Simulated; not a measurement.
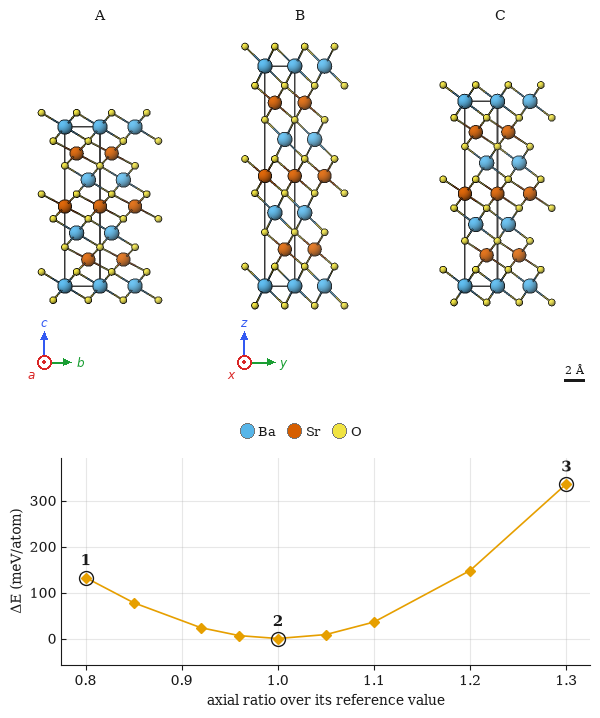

Solid BaSrO₂ (R-3m): the ratio of the cell's length along z to its lengths across, counted as 1 for the reference, is changed at fixed volume (a c/a path), with the atoms kept at their fractional coordinates. x, y and z are the Cartesian axes of the input. The frames are shuffled; the numbered points of the plot belong to them. A ball-and-stick model of the conventional cell (3 times the calculation's cell), repeated 2 × 2 × 1 with one cell outlined, seen along the a axis. Lengths and directions refer to the drawn axes.

All numbers below come from DFT PBE, scalar-relativistic, plane waves, PAW. Set-up: plane-wave cutoff 420 eV; k-point mesh 9 × 9 × 9; occupations gaussian; smearing width 0.05 eV; no spin polarisation. Energies (free energies at the smearing named) are counted from the cell as listed in its source, which wasn't relaxed.

Which frame belongs to which numbered point?

Answer. Point 1 is frame A (the relative ratio 0.80, 133 meV/atom); 2 is frame C (the relative ratio 1.00, 0 meV/atom); 3 is frame B (the relative ratio 1.30, 336 meV/atom). Of the computed points the lowest is at the relative ratio 1.00, 0 meV/atom. At the ends of the scan the energy is 133 meV/atom (0.80) and 336 meV/atom (1.30). The unrelaxed reference is under a pressure of −1.0 GPa. The distortion keeps the space group R-3m. At the relative ratio 1.30 the cell of the drawing goes a 3.821 → 3.501 Å, b 3.821 → 3.501 Å, c 18.771 → 22.359 Å.

Time and hardware: 9 of the runs behind this (PBE single point; inputs of 4 atoms) took 3.6 to 4.3 s of wall time each (median 3.9 s), on one thread (processor not recorded). Launch command: `dft run input.yaml --threads 1 --pin off --max-ram 1228MiB --backend cpu --events-out ev --progress --plain --runs-dir out`. The program was a development build.
